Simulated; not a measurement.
The structure in question:

```
W Se
1.0
     3.24968    0.00000    0.00000
    -1.62484    2.81430    0.00000
     0.00000    0.00000   12.82347
W Se
2 4
Cartesian
  -0.0262 1.9100 3.2154
  1.5825 0.9323 9.5989
  -0.0352 1.8731 7.9628
  1.6157 0.9475 1.5357
  0.0099 1.8874 11.2850
  1.5921 0.9733 4.8727
```

Q: What does this file describe?

A: Composition: WSe2. All rotations and mirrors are lost; the group is P1. It is a distorted form of a primitive hexagonal structure, space group P6_3/mmc (No. 194) within 0.25 Å: 2H molybdenite (MoS₂) type. It has 6 atoms to the cell (2 W, 4 Se). The polyhedra are WSe6 trigonal prisms; they share edges. The neighbours of W are six Se in a trigonal prismatic arrangement at 2.49 to 2.56 Å. Each Se atom is coordinated by three W in a trigonal pyramidal arrangement at 2.49 to 2.56 Å. Not all metal-metal contacts are counted. The bonds build WSe2 layers parallel to (001).

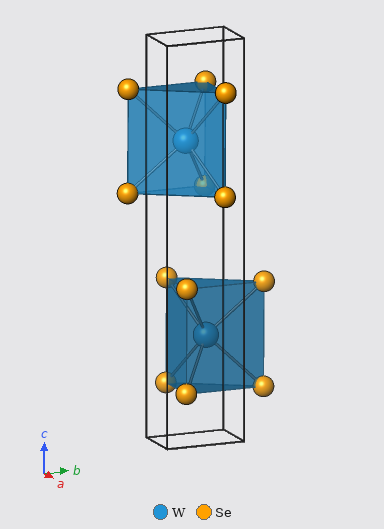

We look at a polyhedral model of the crystal slightly off an axis. One unit cell is outlined, and atoms on its boundary appear in each equivalent place. Some atoms of the next cells are drawn as well.

It goes back to a structure as deposited in the Crystallography Open Database. The cell was then strained or its atoms displaced on purpose. It was run through an electronic-structure code as a DFT input.

At this level of theory the cell isn't at rest (force components up to 0.7 eV/Å), so its distances can differ from those at equilibrium, the more so the softer the solid.

Run time: the LDA single point behind this (6 atoms in its input) needed 86 s of wall time on one thread of Arm Neoverse V2, with a peak memory of 0.82 GiB. Command: `dft run input.yaml --threads 1 --pin off --max-ram 2560MiB --backend cpu --events-out ev --progress --plain --runs-dir out`. The host was shared, so the time is rough. The program was a development build.
